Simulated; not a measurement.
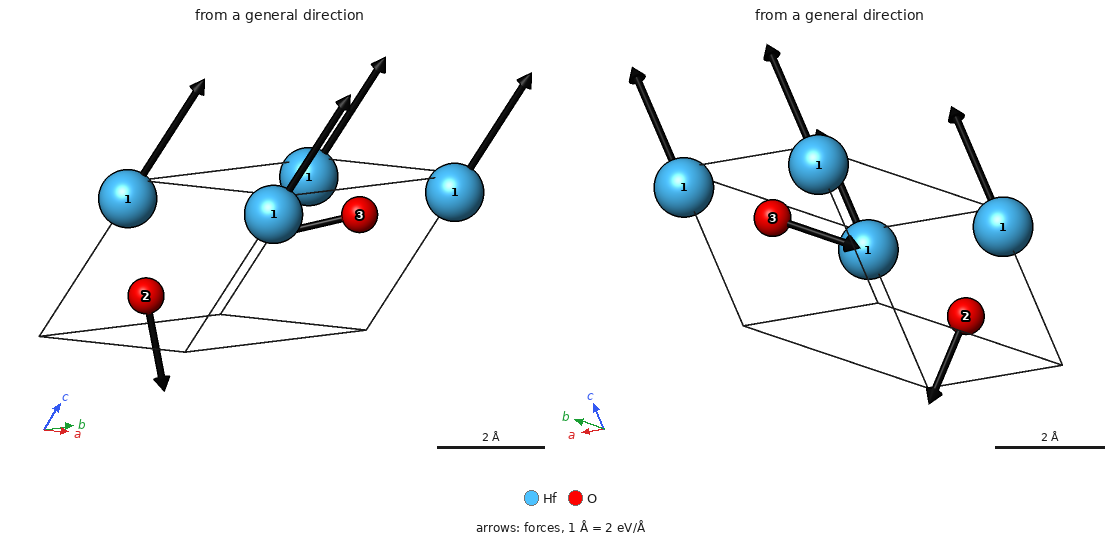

Spheres-only drawing of the structure, looking from two general directions. The box is the simulation cell; atoms on or close to its faces, edges and corners are drawn wherever they repeat. The arrows are the computed forces on the atoms.

System: HfO$_{2}$. Results below were computed with DFT PBEsol, scalar-relativistic, plane waves, PAW; the settings were a basis cut at 420 eV, k-points on an 8×8×8 grid, Gaussian smearing of 0.05 eV, no spin polarisation.

Q: Are the atoms in equilibrium?

A: No. The atoms still feel forces of up to about 4.5 eV/Å, far above a usual threshold of 0.01 to 0.03 eV/Å.

Q: Identify the atom with the maximum force.

A: Hf1, about 4.5 eV/Å.

Q: State the average force for each kind of atom.

A: Mean magnitudes: about Hf 4.5 eV/Å, O 3.1 eV/Å.

Starting structure: a structure as deposited in the Crystallography Open Database. The cell was then strained or its atoms displaced on purpose. It went into a calculation with the program.

The PBEsol single point behind this (3 atoms in its input) took 6.2 s of wall time on one thread (processor not recorded). The program was a development build.
